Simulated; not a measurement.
**Geometry relaxation, with input and output: Sn8CO16 (charge +3) (part 1 of 4)**

System: Sn8CO16 (defect cell, 25 atoms in the cell, total charge +3).
Method: DFT PBE, scalar-relativistic, plane waves, PAW, spin-polarised.

The structure derives from a Materials Project entry. It belongs to a series of runs on one base structure; here: C interstitial, charge +3, atoms relaxed at the host's cell. Figures and captions count atoms from 1; the log counts them from 0 in places.

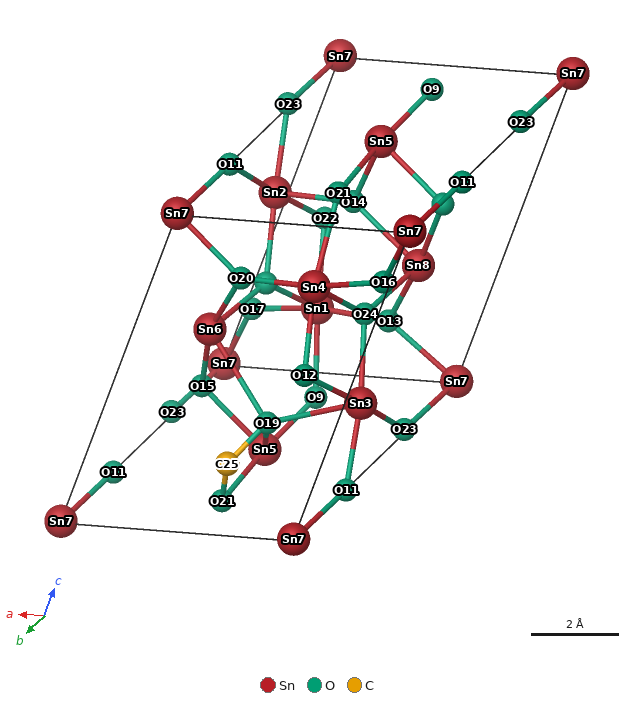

*The starting structure (ball-and-stick view of the cell of the calculation, seen at an oblique angle; atoms are numbered from 1 in the order of the input). An atom can appear more than once, as a periodic image.*

**Input file**
```yaml
crystal:
  lattice:
    - [-4.8265176449, 4.828367602, 0.0]
    - [-4.8265176449, -4.828367602, 0.0]
    - [4.8265176449, 0.0, 6.4763333165]
  atoms:
    - { symbol: Sn, position: [0.6273712435, 0.1604613816, 0.2903760877] }
    - { symbol: Sn, position: [0.8872284955, 0.3887700617, 0.7672180763] }
    - { symbol: Sn, position: [0.0928383025, 0.6316778119, 0.253251372] }
    - { symbol: Sn, position: [0.3688743983, 0.8693182775, 0.7376043458] }
    - { symbol: Sn, position: [0.5097771097, 0.4244712995, -0.0269031998] }
    - { symbol: Sn, position: [0.7773076852, 0.7747695393, 0.5272440509] }
    - { symbol: Sn, position: [-0.0071351118, 1.0146201416, 0.0139238251] }
    - { symbol: Sn, position: [0.2321675542, 0.2535496382, 0.4987869625] }
    - { symbol: O, position: [0.4941362482, 0.1583670792, 0.0065751151] }
    - { symbol: O, position: [0.7474645743, 0.4704180001, 0.5229392754] }
    - { symbol: O, position: [-0.0162075042, 0.7093409148, 0.0175507168], spin: 0.2 }
    - { symbol: O, position: [0.2379323155, 0.9407731185, 0.4934014955] }
    - { symbol: O, position: [0.3082746314, 0.1644719256, 0.2689093956], spin: 0.2 }
    - { symbol: O, position: [0.565870253, 0.3432200609, 0.7329730298] }
    - { symbol: O, position: [0.7963806857, 0.6019829717, 0.2539256346] }
    - { symbol: O, position: [0.0829085721, 0.8766843606, 0.7727009577] }
    - { symbol: O, position: [0.913921384, 0.131076962, 0.2560874662] }
    - { symbol: O, position: [0.1829803286, 0.3557894741, 0.7534539126] }
    - { symbol: O, position: [0.4286296174, 0.6880827121, 0.198827687], spin: 0.2 }
    - { symbol: O, position: [0.6799596625, 0.8871746132, 0.7564181023] }
    - { symbol: O, position: [0.4759848056, 0.7300078748, -0.0353613001], spin: 0.2 }
    - { symbol: O, position: [0.7764302512, 0.0720263973, 0.527771039] }
    - { symbol: O, position: [1.0034390642, 0.3217683424, 0.0145090547] }
    - { symbol: O, position: [0.2481345404, 0.5605616669, 0.4978043353] }
    - { symbol: C, position: [0.4728714992, 0.8219898854, 0.1321557201], spin: 0.2 }
  host:
    lattice:
      - [4.8265176449, 0.0, 0.0]
      - [0.0, 4.828367602, 0.0]
      - [0.0, 0.0, 3.2381666583]
    atoms:
      - { symbol: Sn, position: [0.5, 0.5, 0.5] }
      - { symbol: Sn, position: [0.0, 0.0, 0.0] }
      - { symbol: O, position: [0.3064962478, 0.3066616295, 0.0] }
      - { symbol: O, position: [0.8064962478, 0.1933383705, 0.5] }
      - { symbol: O, position: [0.1935037522, 0.8066616295, 0.5] }
      - { symbol: O, position: [0.6935037522, 0.6933383705, 0.0] }
total_charge: 3
basis:
  ecutwfc: 420
  xc_grid: 2
kpoints:
  mp_grid: { grid: [3, 3, 3], shift: [0.0, 0.0, 0.0] }
hamiltonian:
  xc: pbe
scf:
  occupations: { method: gaussian, width: 0.01 }
output:
  forces: true
  stress: false
  eigenvalues: true
  populations: true
  charged_corrections:
    defect_position: [0.3125, 0.8125, 0.125]
    epsilon: [[14.0283, 0.0, 0.0], [0.0, 14.0284, 0.0], [0.0, 0.0, 10.8953]]
  write_density: true
  write_potential: true
  elf: true
  volumetric_format: npy
magnetization:
  spin_polarized: true
relax:
  adjacent_minimum: "off"
  f_tol: 0.025
  max_steps: 45
```

Hardware: 4 threads of Arm Neoverse V1, 24 GiB of memory available, shared host.

Launch command:
```bash
dft run input.yaml --threads 4 --pin off --max-ram 10240MiB --backend cpu --events-out ev --progress --plain --runs-dir out
```

**The program's output**
```
Engine: dft, aarch64-unknown-linux-gnu
Pseudopotentials: kind: paw
Pseudopotential: Sn, paw, valence charge 14, recommended cutoff 420 eV (normal), Sn.paw
Pseudopotential: O, paw, valence charge 6, recommended cutoff 420 eV (normal), O.paw
Pseudopotential: C, paw, valence charge 4, recommended cutoff 420 eV (normal), C.paw
Functional definition: PBE
  parameter kappa = 0.804
  parameter beta = 0.06672455060314922
  exchange = pbe_x(kappa = kappa, mu = beta*pi^2/3)
  correlation = pbe_c(beta = beta)
Crystal: 25 atoms, lattice volume = 301.852 Å³
Basis set: ecut = 420 eV, 5921 PW (Γ), exchange–correlation on 96×96×108 points (8 copies of the dense FFT grid, shifted against one another)
Bands: 130, of which v1, the nominal top of the filled ones, is band 105 counted from 1 (104 counted from 0)
Symmetry: 1 space group operations
Space group: P1 (ITA 1), of the structure as read, at distance tolerance 6.7e-5 Å
Magnetic group: BNS 1.1 (UNI 1), of the structure as read, at distance tolerance 6.7e-5 Å
k-points: 14 of 27 (time reversal used)
Non-local potential: Sn, projectors of the file, l = 0: 2, l = 1: 2, l = 2: 2, l = 3: 2
Non-local potential: O, projectors of the file, l = 0: 2, l = 1: 2, l = 2: 1
Non-local potential: C, projectors of the file, l = 0: 2, l = 1: 2, l = 2: 1
PAW form: soft (Blöchl's): semilocal exchange-correlation on the pseudo side does not see the compensation charge
PAW one-centre angular grid: Sn, 590 points (default); XC on 64 Gauss nodes
PAW one-centre angular grid: O, 110 points (default); XC on 64 Gauss nodes
PAW one-centre angular grid: C, 110 points (default); XC on 64 Gauss nodes
Initial density: superposition of atomic densities (chi_scale 0.1, normalization cell, long waves kept (reshape's long-wave potential 0.09 eV rms))
Starting moments: Σ|m| = 1 μB on 5 of 25 sites
Initial wavefunctions: pseudopotential atomic-orbital guess
Functional: x = pbe(κ = 0.804, μ = 0.2195149727645171), c = pbe(β = 0.06672455060314922)
SCF iter   1: F=—  HF=-57559.852685 eV  |F-HF|=—  |Δ(HF+E_count)|=         —  Δρ=5.72e-2 (↑5.72e-2 ↓5.71e-2)  dr2=3.30e1  dr2_m=1.08e-1  M=0.801 μB ∫|m|=0.872 μB  β_m=0.30  ethr=3.10e-3  ⟨swp⟩=5.0  Hψ=13311  notcnv=0  defer=266
preconditioner: auto → Resta (q_TF=auto, 2.566 Å⁻¹)  ε∞=3.4  [insulator: Δε(μ)=0.024 eV  Ē_g=20.064 eV  σ=0.010 eV  W_gap=0.80  n_scr=84 (ndim 8)  ℏωp=30.9 eV  f_vac=0.002  D(μ)=8.32/eV (n_scr^D=60)  ε∞_Penn≈3.4]
spin=Collinear: Resta preconditioning applied to the charge; magnetization (m = ρ↑ − ρ↓) channel mixes plain (no charge-response kernel on spin).
SCF iter   2: F=—  HF=-57552.737842 eV  |F-HF|=—  |Δ(HF+E_count)|=    7.11e0  Δρ=3.49e-2 (↑3.49e-2 ↓3.42e-2)  dr2=1.09e1  dr2_m=7.28e-2  M=0.892 μB ∫|m|=0.947 μB  β_m=0.30  ethr=3.10e-3  ⟨swp⟩=3.0  Hψ=7320  notcnv=0  defer=493
SCF iter   3: F=—  HF=-57549.358359 eV  |F-HF|=—  |Δ(HF+E_count)|=    3.38e0  Δρ=1.73e-2 (↑1.59e-2 ↓1.73e-2)  dr2=2.25e0  dr2_m=4.08e-2  M=0.681 μB ∫|m|=0.743 μB  β_m=0.30  ethr=3.10e-3  ⟨swp⟩=2.2  Hψ=6810  notcnv=0  defer=502
SCF iter   4: F=—  HF=-57548.801072 eV  |F-HF|=—  |Δ(HF+E_count)|=   5.57e-1  Δρ=9.56e-3 (↑6.30e-3 ↓9.56e-3)  dr2=7.45e-1  dr2_m=4.72e-2  M=0.926 μB ∫|m|=0.977 μB  β_m=0.30  ethr=1.08e-3  ⟨swp⟩=2.3  Hψ=6417  notcnv=0  defer=502
SCF iter   5: F=—  HF=-57548.713720 eV  |F-HF|=—  |Δ(HF+E_count)|=   8.74e-2  Δρ=5.49e-3 (↑4.03e-3 ↓5.49e-3)  dr2=1.95e-1  dr2_m=2.36e-2  M=0.999 μB ∫|m|=1.049 μB  β_m=0.30  ethr=3.56e-4  ⟨swp⟩=2.0  Hψ=4168  notcnv=0  defer=505
SCF iter   6: F=—  HF=-57548.706632 eV  |F-HF|=—  |Δ(HF+E_count)|=   7.09e-3  Δρ=2.95e-3 (↑2.56e-3 ↓2.95e-3)  dr2=4.01e-2  dr2_m=8.97e-3  M=0.926 μB ∫|m|=0.985 μB  β_m=0.30  ethr=9.34e-5  ⟨swp⟩=2.5  Hψ=4704  notcnv=0  defer=505
SCF iter   7: F=—  HF=-57548.720112 eV  |F-HF|=—  |Δ(HF+E_count)|=   1.35e-2  Δρ=1.86e-3 (↑1.74e-3 ↓1.86e-3)  dr2=1.43e-2  dr2_m=5.34e-3  M=0.927 μB ∫|m|=0.989 μB  β_m=0.30  ethr=1.92e-5  ⟨swp⟩=2.5  Hψ=5649  notcnv=0  defer=501
Mixer restart at iter 7: flushing history
spin-set hold released at iteration 7 (site moments contracting): the magnetisation degrees of freedom join the quasi-Newton model from the next iteration; the mixer history was flushed
SCF iter   8: F=—  HF=-57548.722263 eV  |F-HF|=—  |Δ(HF+E_count)|=   2.15e-3  Δρ=1.60e-3 (↑1.40e-3 ↓1.60e-3)  dr2=5.79e-3  dr2_m=4.71e-3  M=0.987 μB ∫|m|=1.049 μB  β_m=0.45  ethr=6.82e-6  ⟨swp⟩=2.0  Hψ=3648  notcnv=0  defer=501
SCF iter   9: F=—  HF=-57548.725290 eV  |F-HF|=—  |Δ(HF+E_count)|=   3.03e-3  Δρ=9.67e-4 (↑9.24e-4 ↓9.67e-4)  dr2=2.26e-3  dr2_m=1.86e-3  M=0.987 μB ∫|m|=1.054 μB  β_m=0.63  ethr=2.77e-6  ⟨swp⟩=2.0  Hψ=4294  notcnv=0  defer=501
SCF iter  10: F=—  HF=-57548.728640 eV  |F-HF|=—  |Δ(HF+E_count)|=   3.35e-3  Δρ=5.56e-4 (↑3.05e-4 ↓5.56e-4)  dr2=1.89e-3  dr2_m=1.62e-4  M=0.999 μB ∫|m|=1.079 μB  β_m=0.57  ethr=1.08e-6  ⟨swp⟩=2.0  Hψ=6271  notcnv=0  defer=501
SCF iter  11: F=—  HF=-57548.728630 eV  |F-HF|=—  |Δ(HF+E_count)|=   1.06e-5  Δρ=1.40e-4 (↑8.53e-5 ↓1.40e-4)  dr2=1.30e-4  dr2_m=1.06e-5  M=1.000 μB ∫|m|=1.083 μB  β_m=0.59  ethr=9.06e-7  ⟨swp⟩=2.0  Hψ=4867  notcnv=0  defer=501
SCF iter  12: F=—  HF=-57548.728665 eV  |F-HF|=—  |Δ(HF+E_count)|=   3.56e-5  Δρ=8.46e-5 (↑5.53e-5 ↓8.46e-5)  dr2=5.13e-5  dr2_m=3.83e-6  M=0.999 μB ∫|m|=1.083 μB  β_m=0.64  ethr=6.21e-8  ⟨swp⟩=2.0  Hψ=4389  notcnv=0  defer=501
SCF iter  13: F=—  HF=-57548.728682 eV  |F-HF|=—  |Δ(HF+E_count)|=   1.68e-5  Δρ=4.23e-5 (↑2.93e-5 ↓4.23e-5)  dr2=1.47e-5  dr2_m=5.53e-7  M=0.999 μB ∫|m|=1.083 μB  β_m=0.61  ethr=7.48e-9  ⟨swp⟩=19.4  Hψ=34609  notcnv=0
SCF iter  14: F=-57548.728688 eV  HF=-57548.728688 eV  |F-HF|=5.20e-7  |Δ(HF+E_count)|=   5.37e-6  Δρ=1.28e-5 (↑9.27e-6 ↓1.28e-5)  dr2=1.67e-6  dr2_m=4.40e-8  M=0.999 μB ∫|m|=1.083 μB  ethr=7.01e-9  ⟨swp⟩=13.0  Hψ=28466  notcnv=0
SCF 1 converged in 14 iterations: F = -57548.728688 eV  dr2 = 1.67e-6
  greatest PAW one-centre occupation: 0.996 electrons in one spin orbital (limit 2), on the Sn atom at site 7 (counted from 0), in its partial waves of l = 2
relax step   1: F+E_penalty+E_count = -57548.72868804 eV  Δ(F+E_penalty+E_count) = +0.000e0 eV  max|allowed force component| = 3.648e0 eV/Å  Δτ_max = 0.0000 Å  (14 SCF iters, dr2 threshold 1.56e-5 eV, accepted)
Initial density: handed on by an earlier stage of this run
Starting moments: Σ|m| = 1 μB on 5 of 25 sites; this step starts from the density that it was given
Initial wavefunctions: those handed on with the density
iter 1 solved again at ethr=1.67e-4 eV; its pass at ethr=3.10e-3 eV (dr2=3.50e-1 eV) is discarded
SCF iter   1: F=—  HF=-57549.188564 eV  |F-HF|=—  |Δ(HF+E_count)|=         —  Δρ=8.12e-3 (↑7.00e-3 ↓8.12e-3)  dr2=3.46e-1  dr2_m=2.98e-2  M=0.926 μB ∫|m|=1.027 μB  β_m=0.30  ethr=1.67e-4  ⟨swp⟩=1.3  Hψ=13078  notcnv=0  defer=509
preconditioner: auto → Resta (q_TF=auto, 2.566 Å⁻¹)  ε∞=3.6  [insulator: Δε(μ)=0.244 eV  Ē_g=19.068 eV  σ=0.010 eV  W_gap=0.64  n_scr=84 (ndim 8)  ℏωp=30.9 eV  f_vac=0.048  D(μ)=6.23/eV (n_scr^D=34)  ε∞_Penn≈3.6]
spin=Collinear: Resta preconditioning applied to the charge; magnetization (m = ρ↑ − ρ↓) channel mixes plain (no charge-response kernel on spin).
SCF iter   2: F=—  HF=-57549.135779 eV  |F-HF|=—  |Δ(HF+E_count)|=   5.28e-2  Δρ=5.00e-3 (↑4.86e-3 ↓5.00e-3)  dr2=1.17e-1  dr2_m=1.39e-2  M=0.926 μB ∫|m|=1.021 μB  β_m=0.49  ethr=1.66e-4  ⟨swp⟩=2.1  Hψ=3608  notcnv=0  defer=509
SCF iter   3: F=—  HF=-57549.121029 eV  |F-HF|=—  |Δ(HF+E_count)|=   1.47e-2  Δρ=2.48e-3 (↑1.57e-3 ↓2.48e-3)  dr2=2.83e-2  dr2_m=3.55e-3  M=0.954 μB ∫|m|=1.035 μB  β_m=0.47  ethr=5.60e-5  ⟨swp⟩=3.0  Hψ=6334  notcnv=0  defer=509
SCF iter   4: F=—  HF=-57549.119455 eV  |F-HF|=—  |Δ(HF+E_count)|=   1.57e-3  Δρ=8.04e-4 (↑8.04e-4 ↓6.72e-4)  dr2=2.62e-3  dr2_m=6.19e-4  M=0.977 μB ∫|m|=1.053 μB  β_m=0.58  ethr=1.35e-5  ⟨swp⟩=2.2  Hψ=4769  notcnv=0  defer=517
SCF iter   5: F=—  HF=-57549.120123 eV  |F-HF|=—  |Δ(HF+E_count)|=   6.68e-4  Δρ=3.84e-4 (↑3.00e-4 ↓3.84e-4)  dr2=7.08e-4  dr2_m=1.64e-4  M=0.988 μB ∫|m|=1.064 μB  β_m=0.61  ethr=1.25e-6  ⟨swp⟩=2.0  Hψ=6386  notcnv=0  defer=517
SCF iter   6: F=—  HF=-57549.120213 eV  |F-HF|=—  |Δ(HF+E_count)|=   8.99e-5  Δρ=1.51e-4 (↑1.16e-4 ↓1.51e-4)  dr2=1.00e-4  dr2_m=2.16e-5  M=0.993 μB ∫|m|=1.069 μB  β_m=0.63  ethr=4.78e-8  ⟨swp⟩=19.7  Hψ=37860  notcnv=0
iter 7 did not close the SCF: its close was put off for a magnetic moment that had not settled (scf_convergence_deferred on its scf_iter line)
SCF iter   7: F=-57549.120224 eV  HF=-57549.120227 eV  |F-HF|=3.27e-6  |Δ(HF+E_count)|=   1.34e-5  Δρ=5.93e-5 (↑5.93e-5 ↓4.55e-5)  dr2=1.44e-5  dr2_m=3.24e-6  M=0.995 μB ∫|m|=1.071 μB  β_m=0.63  ethr=4.78e-8  ⟨swp⟩=13.7  Hψ=31362  notcnv=0
SCF iter   8: F=-57549.120231 eV  HF=-57549.120231 eV  |F-HF|=4.65e-7  |Δ(HF+E_count)|=   4.11e-6  Δρ=2.17e-5 (↑1.97e-5 ↓2.17e-5)  dr2=1.97e-6  dr2_m=6.05e-7  M=0.995 μB ∫|m|=1.072 μB  ethr=6.87e-9  ⟨swp⟩=10.1  Hψ=28949  notcnv=0
SCF 2 converged in 8 iterations: F = -57549.120231 eV  dr2 = 1.97e-6
  greatest PAW one-centre occupation: 0.996 electrons in one spin orbital (limit 2), on the Sn atom at site 2 (counted from 0), in its partial waves of l = 2
relax step   2: F+E_penalty+E_count = -57549.12023139 eV  Δ(F+E_penalty+E_count) = -3.915e-1 eV  max|allowed force component| = 2.240e0 eV/Å  Δτ_max = 0.1362 Å  (8 SCF iters, dr2 threshold 1.00e-4 eV, accepted)
[... from here on the SCF iterations and repeated set-up lines of each step are left out, up to the last step ...]
SCF 3 converged in 8 iterations: F = -57549.368729 eV  dr2 = 2.31e-6
relax step   3: F+E_penalty+E_count = -57549.36872903 eV  Δ(F+E_penalty+E_count) = -2.485e-1 eV  max|allowed force component| = 9.797e-1 eV/Å  Δτ_max = 0.1846 Å  (8 SCF iters, dr2 threshold 1.00e-4 eV, accepted)
SCF 4 converged in 7 iterations: F = -57549.323994 eV  dr2 = 1.39e-5
relax step   4: F+E_penalty+E_count = -57549.32399408 eV  Δ(F+E_penalty+E_count) = +4.473e-2 eV  max|allowed force component| = 9.836e-1 eV/Å  Δτ_max = 0.2000 Å  (7 SCF iters, dr2 threshold 1.00e-4 eV, rejected (line search))
SCF 5 converged in 10 iterations: F = -57549.465000 eV  dr2 = 4.85e-8
relax step   5: F+E_penalty+E_count = -57549.46499992 eV  Δ(F+E_penalty+E_count) = -9.627e-2 eV  max|allowed force component| = 1.953e-1 eV/Å  Δτ_max = 0.0971 Å  (10 SCF iters, accepted)
SCF 6 converged in 9 iterations: F = -57549.481300 eV  dr2 = 2.60e-7
relax step   6: F+E_penalty+E_count = -57549.48129995 eV  Δ(F+E_penalty+E_count) = -1.630e-2 eV  max|allowed force component| = 1.949e-1 eV/Å  Δτ_max = 0.1000 Å  (9 SCF iters, dr2 threshold 2.38e-6 eV, accepted)
SCF 7 converged in 7 iterations: F = -57549.488879 eV  dr2 = 3.47e-7
relax step   7: F+E_penalty+E_count = -57549.48887851 eV  Δ(F+E_penalty+E_count) = -7.579e-3 eV  max|allowed force component| = 1.038e-1 eV/Å  Δτ_max = 0.0274 Å  (7 SCF iters, dr2 threshold 2.37e-6 eV, accepted)
SCF 8 converged in 8 iterations: F = -57549.501106 eV  dr2 = 1.46e-7
relax step   8: F+E_penalty+E_count = -57549.50110622 eV  Δ(F+E_penalty+E_count) = -1.223e-2 eV  max|allowed force component| = 2.198e-1 eV/Å  Δτ_max = 0.0574 Å  (8 SCF iters, dr2 threshold 3.06e-6 eV, accepted)
SCF 9 converged in 15 iterations: F = -57549.572981 eV  dr2 = 8.79e-8
relax step   9: F+E_penalty+E_count = -57549.57298147 eV  Δ(F+E_penalty+E_count) = -7.188e-2 eV  max|allowed force component| = 1.326e0 eV/Å  Δτ_max = 0.0845 Å  (15 SCF iters, dr2 threshold 1.37e-5 eV, accepted)
SCF 10 converged in 10 iterations: F = -57550.370208 eV  dr2 = 4.97e-7
relax step  10: F+E_penalty+E_count = -57550.37020819 eV  Δ(F+E_penalty+E_count) = -7.972e-1 eV  max|allowed force component| = 3.031e0 eV/Å  Δτ_max = 0.1949 Å  (10 SCF iters, dr2 threshold 1.00e-4 eV, accepted)
SCF 11 converged in 6 iterations: F = -57551.107129 eV  dr2 = 4.08e-5
relax step  11: F+E_penalty+E_count = -57551.10712916 eV  Δ(F+E_penalty+E_count) = -7.369e-1 eV  max|allowed force component| = 1.210e0 eV/Å  Δτ_max = 0.1949 Å  (6 SCF iters, dr2 threshold 1.00e-4 eV, accepted)
SCF 12 converged in 6 iterations: F = -57551.270811 eV  dr2 = 8.08e-5
relax step  12: F+E_penalty+E_count = -57551.27081052 eV  Δ(F+E_penalty+E_count) = -1.637e-1 eV  max|allowed force component| = 1.456e0 eV/Å  Δτ_max = 0.1220 Å  (6 SCF iters, dr2 threshold 1.00e-4 eV, accepted)
SCF 13 converged in 6 iterations: F = -57551.393346 eV  dr2 = 3.66e-5
relax step  13: F+E_penalty+E_count = -57551.39334636 eV  Δ(F+E_penalty+E_count) = -1.225e-1 eV  max|allowed force component| = 6.053e-1 eV/Å  Δτ_max = 0.1355 Å  (6 SCF iters, dr2 threshold 1.00e-4 eV, accepted)
SCF 14 converged in 5 iterations: F = -57551.407975 eV  dr2 = 1.61e-5
relax step  14: F+E_penalty+E_count = -57551.40797482 eV  Δ(F+E_penalty+E_count) = -1.463e-2 eV  max|allowed force component| = 1.059e-1 eV/Å  Δτ_max = 0.0346 Å  (5 SCF iters, dr2 threshold 6.33e-5 eV, accepted)
SCF 15 converged in 6 iterations: F = -57551.409017 eV  dr2 = 5.62e-7
relax step  15: F+E_penalty+E_count = -57551.40901695 eV  Δ(F+E_penalty+E_count) = -1.042e-3 eV  max|allowed force component| = 5.038e-2 eV/Å  Δτ_max = 0.0138 Å  (6 SCF iters, dr2 threshold 7.01e-7 eV, accepted)
```

The PBE relaxation behind this (25 atoms in its input) took 19 min of wall time on 4 threads of Arm Neoverse V1. The machine was shared with other jobs. The program was a development build.
